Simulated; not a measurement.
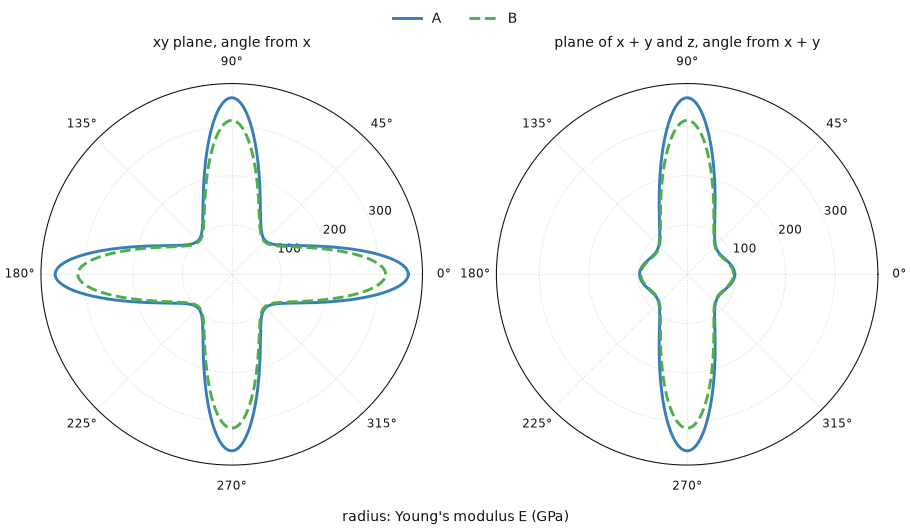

The figure compares two calculations of the directional Young's modulus. The first is for ZrS, space group Fm-3m (No. 225).

Starting cell:
```yaml
crystal:
  lattice:
    - [0.00000, 2.61391, 2.61391]
    - [2.61391, 0.00000, 2.61391]
    - [2.61391, 2.61391, 0.00000]
  atoms:
    - { symbol: Zr, position: [0.00000, 0.00000, 0.00000] }
    - { symbol: S, position: [0.50000, 0.50000, 0.50000] }
```

Computed with an electronic-structure code: elastic stress-strain coefficients at zero temperature from small strains of the given cell, Voigt order xx yy zz yz xz xy, Cartesian axes of the cell vectors; plane waves with PAW datasets, Γ-centred k mesh. Level: r2SCAN, no spin polarisation.

wave cutoff 500 eV; k mesh 14×14×14; occupations Fermi–Dirac; smearing width 0.15 eV; ions relaxed; strain amplitude 0.005.

In the second, the level changes from r2SCAN to LDA, and the cell is that level's own (16.94 against 17.86 Å³/atom). The second calculation uses wave cutoff 420.0 eV.

Which of A and B is the second calculation, and what did the change do?

Answer. A. The bulk modulus rises from 138.6 to 154.8 GPa (+12 %), the shear modulus rises from 55.9 to 60.9 GPa (+8.9 %), the least Young's modulus over all directions rises from 76.3 to 77.6 GPa (+1.7 %) and the largest rises from 312.6 to 358.6 GPa (+15 %).

For both, limits of the calculation: metal sensitive to the k mesh.

Wall-clock times with 2 atoms in the input: LDA elastic-constant run, 34 s; r2SCAN elastic-constant run, 86 s. They ran on one thread of Intel Xeon 6975P-C (Granite Rapids). Launch command: `dft run input.yaml --threads 1 --pin off --max-ram 3072MiB --backend cpu --events-out ev --progress --plain --runs-dir out`. The times give a sense of scale, and aren't a controlled comparison. The hosts were shared, so the times are rough. The program was a development build.
